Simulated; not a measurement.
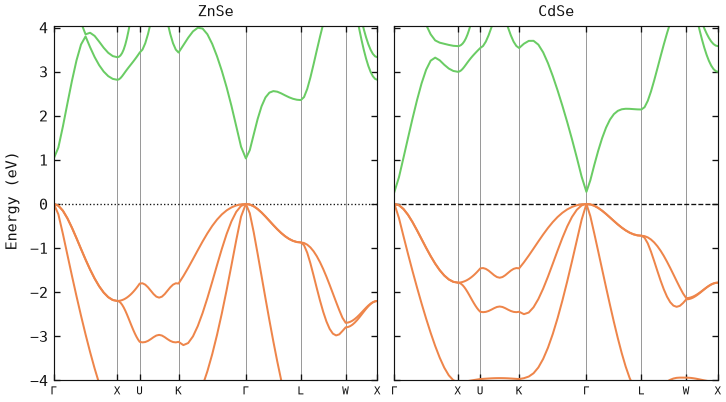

Band structures of two compounds with space group F-43m and 2 atoms in the cell that differ in one element, each in its own cell. Zero is the valence-band top, or the Fermi level for a metal. DFT, LDA, PAW with the program's default frozen-core files, scalar-relativistic, no spin polarisation.

### What does putting Cd in place of Zn do to the gap?

Gaps along the path: ZnSe 1.03 eV (direct), at 22.8 Å³ per atom; CdSe 0.27 eV (direct), at 28.9 Å³ per atom. Going from Zn to the heavier Cd narrows the gap by 0.76 eV.

Cost: of two timed runs behind this, the shorter took 17 s of wall time and the longer 26 s, on one thread of Arm Neoverse V1 or Intel Xeon 6975P-C (Granite Rapids). Shared hosts; development build.
